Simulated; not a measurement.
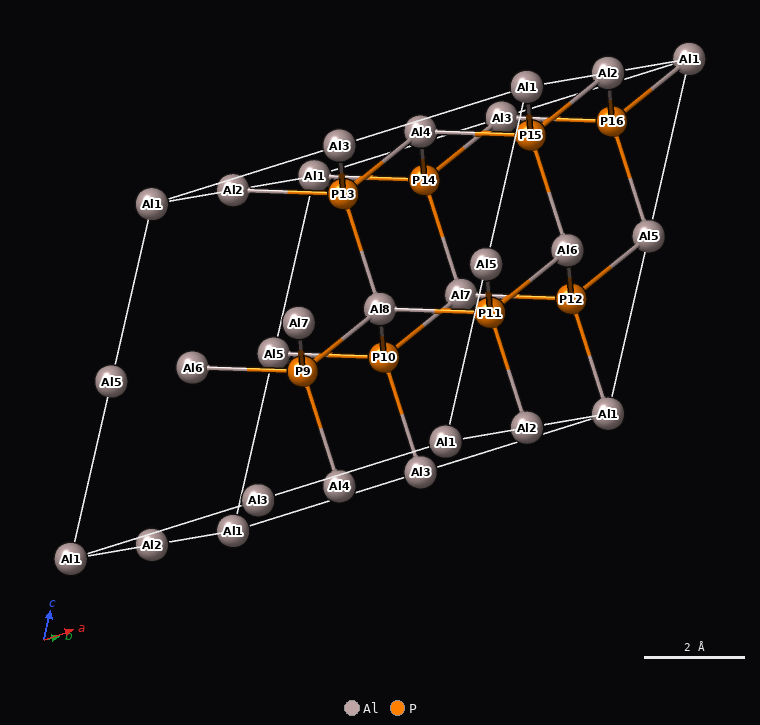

**Figure 1.** The structure as given in the input (ball-and-stick view of the cell of the calculation, seen at an oblique angle; atoms are numbered from 1 in the order of the input). Near neighbours in the crystal (not all of them lie inside the picture): Al has 4 P at 2.44 Å; P has 4 Al at 2.44 Å.

**Molecular dynamics, with input and output: AlP (part 1 of 2)**

The run: molecular dynamics of AlP (F-43m, 16 atoms in the cell). Method and program: DFT PBE, scalar-relativistic, plane waves, PAW, no spin polarisation.

The structure derives from an entry of the Crystallography Open Database. Some settings of this run were made unusual or wrong on purpose. Figures and captions count atoms from 1; the log counts them from 0 in places.

**Input file**
```yaml
crystal:
  lattice:
    - [5.6269589094, 0.0, 5.6269589094]
    - [5.6269589094, 5.6269589094, 0.0]
    - [0.0, 5.6269589094, 5.6269589094]
  atoms:
    - { symbol: Al, position: [0.0, 0.0, 0.0] }
    - { symbol: Al, position: [0.0, 0.5, 0.0] }
    - { symbol: Al, position: [0.5, 0.0, 0.0] }
    - { symbol: Al, position: [0.5, 0.5, 0.0] }
    - { symbol: Al, position: [0.0, 0.0, 0.5] }
    - { symbol: Al, position: [0.0, 0.5, 0.5] }
    - { symbol: Al, position: [0.5, 0.0, 0.5] }
    - { symbol: Al, position: [0.5, 0.5, 0.5] }
    - { symbol: P, position: [0.375, 0.375, 0.375] }
    - { symbol: P, position: [0.375, 0.875, 0.375] }
    - { symbol: P, position: [0.875, 0.375, 0.375] }
    - { symbol: P, position: [0.875, 0.875, 0.375] }
    - { symbol: P, position: [0.375, 0.375, 0.875] }
    - { symbol: P, position: [0.375, 0.875, 0.875] }
    - { symbol: P, position: [0.875, 0.375, 0.875] }
    - { symbol: P, position: [0.875, 0.875, 0.875] }
basis:
  ecutwfc: 420
kpoints:
  mp_grid: { grid: [2, 2, 2], shift: [0.5, 0.5, 0.5] }
hamiltonian:
  xc: pbe
scf:
  occupations: { method: fermi_dirac, width: 0.2241 }
  lower_state_search: "off"
  convergence: { dr2_threshold: 1.0e-07 }
output:
  forces: true
  stress: true
md:
  timestep: 12.0
  n_steps: 30
  ensemble: npt_langevin
  temperature: 2600.0
  initial_velocities: maxwell_boltzmann
  seed: 76297
  friction: 0.05
  pressure: 0.0
```

Run on 4 threads of an Arm (aarch64) CPU, shared host.

Launched with:
```bash
dft run input.yaml --threads 4 --pin off --max-ram 5120MiB --backend cpu --events-out ev --progress --plain --runs-dir out
```

**What the program printed**
```
Warning: md: disabling space-group detection — thermal motion breaks the input geometry's symmetry, so no spatial operation reduces the k-mesh or symmetrises the density; time reversal is kept, so that k and −k are solved as one point where they differ and the mesh holds both, and exact exchange and, on two spinor components, a DFT+U term hold to it where the run has them: on two components no moment then forms, and a state that bears one, which a typed moment (crystal.atoms[].spin; refused beside efield: under a hybrid functional) reaches, can lie lower, under hf by electronvolts; crystal.symmetry.detect: false (a key that needs symmetry detection or time reversal refuses this as the deck is read) with time_reversal: false beside it drops time reversal too
Warning: md.ensemble: scf.convergence.dr2_threshold = 1e-7 eV (the SCF's general default) is looser than the 8e-8 eV advised for a trajectory that moves its cell on the stress, at its friction, temperature and timestep (5e-9 eV for each atom of the cell: 16). What an SCF threshold leaves in a stress goes as its square root, and in the free energy as the threshold itself, and one threshold admits the most on a small cell: of the crystals measured, under no hybrid functional and no lock of the moments, on runs that ended without the residual-converged pass, on stresses that held no estimate of that error, the worst erred by over 100 MPa in a component at 1e-7 eV an atom and by under 5 at 1e-10. Set scf.convergence.dr2_threshold to 8e-8 eV or tighter. The threshold is an SCF's pass mark: one that does not reach it within its budget of iterations ends unconverged, or closes short of it on a stop that the run arms, and scf.convergence.dr2_threshold's page says what that costs each kind of run
band count auto-derived: 52 (N_el = 64.0; filled up to band 32; 48 by the electrons, moments and atoms)
Engine: dft, aarch64-unknown-linux-gnu
Pseudopotentials: kind: paw
Pseudopotential: Al, paw, valence charge 3, recommended cutoff 420 eV (normal), Al.paw
Pseudopotential: P, paw, valence charge 5, recommended cutoff 420 eV (normal), P.paw
Functional definition: PBE
  parameter kappa = 0.804
  parameter beta = 0.06672455060314922
  exchange = pbe_x(kappa = kappa, mu = beta*pi^2/3)
  correlation = pbe_c(beta = beta)
Crystal: 16 atoms, lattice volume = 356.329 Å³
Basis set: ecut = 420 eV (smoothed over ±3.0 %; plane waves to 437.0 eV, density to 1747.9 eV), 7391 PW (Γ), exchange–correlation on 120×120×120 points (8 copies of the dense FFT grid, shifted against one another)
Bands: 52, of which v1, the nominal top of the filled ones, is band 32 counted from 1 (31 counted from 0)
Symmetry: 1 space group operations
k-points: 4 of 8 (time reversal used)
Non-local potential: Al, projectors of the file, l = 0: 2, l = 1: 2, l = 2: 1
Non-local potential: P, projectors of the file, l = 0: 2, l = 1: 2, l = 2: 2
PAW form: soft (Blöchl's): semilocal exchange-correlation on the pseudo side does not see the compensation charge
PAW one-centre angular grid: Al, 110 points (default); XC on 64 Gauss nodes
PAW one-centre angular grid: P, 110 points (default); XC on 64 Gauss nodes
Initial density: superposition of atomic densities (neutral atoms: chi_scale 0, normalization atom), corrected by the library's trained network
Initial wavefunctions: pseudopotential atomic-orbital guess
Functional: x = pbe(κ = 0.804, μ = 0.2195149727645171), c = pbe(β = 0.06672455060314922)
SCF iter   1: F=—  HF=-10355.213656 eV  |F-HF|=—  |Δ(HF+E_count)|=         —  Δρ=2.04e-3  dr2=2.23e-2  ethr=1.77e-3  ⟨swp⟩=9.5  Hψ=1210  notcnv=0
preconditioner: auto → Resta (q_TF=auto, 2.049 Å⁻¹)  ε∞=4.5  [insulator: Δε(μ)=2.278 eV  Ē_g=8.457 eV  σ=0.224 eV  W_gap=0.99  n_scr=58 (ndim 8)  ℏωp=15.7 eV  f_vac=0.000  D(μ)=0.10/eV (n_scr^D=0)  ε∞_Penn≈4.5]
SCF iter   2: F=—  HF=-10355.212388 eV  |F-HF|=—  |Δ(HF+E_count)|=   1.27e-3  Δρ=1.07e-3  dr2=4.96e-3  ethr=3.48e-5  ⟨swp⟩=2.0  Hψ=356  notcnv=0
SCF iter   3: F=—  HF=-10355.212562 eV  |F-HF|=—  |Δ(HF+E_count)|=   1.74e-4  Δρ=2.69e-4  dr2=3.95e-4  ethr=7.75e-6  ⟨swp⟩=2.0  Hψ=340  notcnv=0
SCF iter   4: F=—  HF=-10355.212722 eV  |F-HF|=—  |Δ(HF+E_count)|=   1.60e-4  Δρ=5.68e-5  dr2=1.57e-5  ethr=6.17e-7  ⟨swp⟩=2.0  Hψ=331  notcnv=0
SCF iter   5: F=—  HF=-10355.212647 eV  |F-HF|=—  |Δ(HF+E_count)|=   7.48e-5  Δρ=9.68e-6  dr2=4.84e-7  ethr=2.46e-8  ⟨swp⟩=2.0  Hψ=350  notcnv=0
SCF iter   6: F=-10355.212648 eV  HF=-10355.212648 eV  |F-HF|=7.94e-9  |Δ(HF+E_count)|=   6.13e-7  Δρ=2.85e-6  dr2=5.79e-8  ethr=1.56e-10  ⟨swp⟩=5.2  Hψ=683  notcnv=0
SCF 1 converged in 6 iterations: F = -10355.212648 eV  dr2 = 5.79e-8
  greatest PAW one-centre occupation: 0.779 electrons in one spin orbital (limit 2), on the P atom at site 13 (counted from 0), in its partial waves of l = 0
md step     0: t =     0.00 fs  T =  2437.5 K  F+E_penalty+E_count = -10355.21264792 eV  E_kin = 5.041140 eV  conserved = -10351.48799709 eV  P_inst = -3.1289 GPa  V = 356.3290 Å³  selection 1  (6 SCF iters)
Crystal: 16 atoms, lattice volume = 356.135 Å³
Initial density: handed on by an earlier stage of this run
Initial wavefunctions: those handed on with the density
iter 1 solved again at ethr=9.89e-4 eV; its pass at ethr=3.10e-3 eV (dr2=6.33e-1 eV) is discarded
SCF iter   1: F=—  HF=-10353.343004 eV  |F-HF|=—  |Δ(HF+E_count)|=         —  Δρ=1.11e-2  dr2=6.45e-1  ethr=9.89e-4  ⟨swp⟩=1.0  Hψ=1505  notcnv=0
preconditioner: auto → Resta (q_TF=auto, 2.050 Å⁻¹)  ε∞=4.5  [insulator: Δε(μ)=1.961 eV  Ē_g=8.430 eV  σ=0.224 eV  W_gap=0.97  n_scr=58 (ndim 8)  ℏωp=15.7 eV  f_vac=0.000  D(μ)=0.16/eV (n_scr^D=0)  ε∞_Penn≈4.5]
SCF iter   2: F=—  HF=-10353.213711 eV  |F-HF|=—  |Δ(HF+E_count)|=   1.29e-1  Δρ=5.82e-3  dr2=1.50e-1  ethr=9.89e-4  ⟨swp⟩=1.0  Hψ=208  notcnv=0
SCF iter   3: F=—  HF=-10353.199052 eV  |F-HF|=—  |Δ(HF+E_count)|=   1.47e-2  Δρ=1.09e-3  dr2=6.30e-3  ethr=2.34e-4  ⟨swp⟩=2.2  Hψ=307  notcnv=0
SCF iter   4: F=—  HF=-10353.198920 eV  |F-HF|=—  |Δ(HF+E_count)|=   1.32e-4  Δρ=3.63e-4  dr2=9.58e-4  ethr=9.85e-6  ⟨swp⟩=2.0  Hψ=330  notcnv=0
SCF iter   5: F=—  HF=-10353.198763 eV  |F-HF|=—  |Δ(HF+E_count)|=   1.57e-4  Δρ=7.74e-5  dr2=4.13e-5  ethr=1.50e-6  ⟨swp⟩=3.0  Hψ=421  notcnv=0
SCF iter   6: F=—  HF=-10353.198719 eV  |F-HF|=—  |Δ(HF+E_count)|=   4.45e-5  Δρ=3.06e-5  dr2=7.30e-6  ethr=6.45e-8  ⟨swp⟩=2.0  Hψ=315  notcnv=0
SCF iter   7: F=—  HF=-10353.198719 eV  |F-HF|=—  |Δ(HF+E_count)|=   2.56e-9  Δρ=5.98e-6  dr2=2.04e-7  ethr=1.14e-8  ⟨swp⟩=2.0  Hψ=283  notcnv=0
SCF iter   8: F=-10353.198719 eV  HF=-10353.198719 eV  |F-HF|=7.07e-9  |Δ(HF+E_count)|=   1.81e-7  Δρ=1.89e-6  dr2=2.72e-8  ethr=1.56e-10  ⟨swp⟩=5.0  Hψ=687  notcnv=0
SCF 2 converged in 8 iterations: F = -10353.198719 eV  dr2 = 2.72e-8
  greatest PAW one-centre occupation: 0.783 electrons in one spin orbital (limit 2), on the P atom at site 8 (counted from 0), in its partial waves of l = 0
md step     1: t =    12.00 fs  T =  1673.5 K  F+E_penalty+E_count = -10353.19871880 eV  E_kin = 3.460997 eV  conserved = -10351.14660805 eV  P_inst = -1.9794 GPa  V = 356.1346 Å³  selection 1  (8 SCF iters)
[... from here on the SCF iterations and repeated set-up lines of each step are left out, up to the last step ...]
SCF 3 converged in 7 iterations: F = -10352.203720 eV  dr2 = 9.15e-8
md step     2: t =    24.00 fs  T =  1610.0 K  F+E_penalty+E_count = -10352.20372026 eV  E_kin = 3.329725 eV  conserved = -10351.15017642 eV  P_inst = -1.5803 GPa  V = 355.9934 Å³  selection 1  (7 SCF iters)
SCF 4 converged in 8 iterations: F = -10352.462955 eV  dr2 = 2.35e-8
md step     3: t =    36.00 fs  T =  1900.2 K  F+E_penalty+E_count = -10352.46295527 eV  E_kin = 3.929972 eV  conserved = -10351.19299138 eV  P_inst = -2.7621 GPa  V = 356.1182 Å³  selection 1  (8 SCF iters)
SCF 5 converged in 8 iterations: F = -10352.116383 eV  dr2 = 2.96e-8
md step     4: t =    48.00 fs  T =  2342.6 K  F+E_penalty+E_count = -10352.11638321 eV  E_kin = 4.844926 eV  conserved = -10351.54251350 eV  P_inst = -3.1602 GPa  V = 355.9921 Å³  selection 1  (8 SCF iters)
SCF 6 converged in 8 iterations: F = -10351.107581 eV  dr2 = 5.99e-8
md step     5: t =    60.00 fs  T =  2778.8 K  F+E_penalty+E_count = -10351.10758079 eV  E_kin = 5.746992 eV  conserved = -10351.36554302 eV  P_inst = -1.5790 GPa  V = 355.8829 Å³  selection 1  (8 SCF iters)
SCF 7 converged in 8 iterations: F = -10351.044519 eV  dr2 = 2.38e-8
md step     6: t =    72.00 fs  T =  2853.5 K  F+E_penalty+E_count = -10351.04451936 eV  E_kin = 5.901395 eV  conserved = -10351.45136381 eV  P_inst = -0.4312 GPa  V = 356.0267 Å³  selection 1  (8 SCF iters)
SCF 8 converged in 8 iterations: F = -10350.926703 eV  dr2 = 5.46e-8
md step     7: t =    84.00 fs  T =  3571.9 K  F+E_penalty+E_count = -10350.92670266 eV  E_kin = 7.387252 eV  conserved = -10351.51980143 eV  P_inst = 0.3474 GPa  V = 356.2824 Å³  selection 1  (8 SCF iters)
SCF 9 converged in 8 iterations: F = -10351.086075 eV  dr2 = 6.36e-8
md step     8: t =    96.00 fs  T =  2925.9 K  F+E_penalty+E_count = -10351.08607471 eV  E_kin = 6.051233 eV  conserved = -10351.43680310 eV  P_inst = -0.6025 GPa  V = 356.1719 Å³  selection 1  (8 SCF iters)
SCF 10 converged in 8 iterations: F = -10350.646940 eV  dr2 = 4.52e-8
md step     9: t =   108.00 fs  T =  2284.9 K  F+E_penalty+E_count = -10350.64693995 eV  E_kin = 4.725486 eV  conserved = -10351.41339972 eV  P_inst = -1.0337 GPa  V = 356.1825 Å³  selection 1  (8 SCF iters)
SCF 11 converged in 8 iterations: F = -10349.898485 eV  dr2 = 3.69e-8
md step    10: t =   120.00 fs  T =  2268.1 K  F+E_penalty+E_count = -10349.89848549 eV  E_kin = 4.690741 eV  conserved = -10351.22319134 eV  P_inst = -0.3295 GPa  V = 356.6436 Å³  selection 1  (8 SCF iters)
SCF 12 converged in 8 iterations: F = -10350.318431 eV  dr2 = 4.11e-8
md step    11: t =   132.00 fs  T =  1594.0 K  F+E_penalty+E_count = -10350.31843097 eV  E_kin = 3.296653 eV  conserved = -10351.11064559 eV  P_inst = -1.9160 GPa  V = 357.1980 Å³  selection 1  (8 SCF iters)
SCF 13 converged in 8 iterations: F = -10350.264537 eV  dr2 = 5.39e-8
md step    12: t =   144.00 fs  T =  2361.4 K  F+E_penalty+E_count = -10350.26453658 eV  E_kin = 4.883663 eV  conserved = -10351.20824858 eV  P_inst = -2.0650 GPa  V = 357.5422 Å³  selection 1  (8 SCF iters)
SCF 14 converged in 9 iterations: F = -10349.692093 eV  dr2 = 2.21e-8
```

Time and hardware: the PBE dynamics run behind this (16 atoms in its input) took 1.7 min of wall time on 4 threads (processor not recorded). The program was a development build.
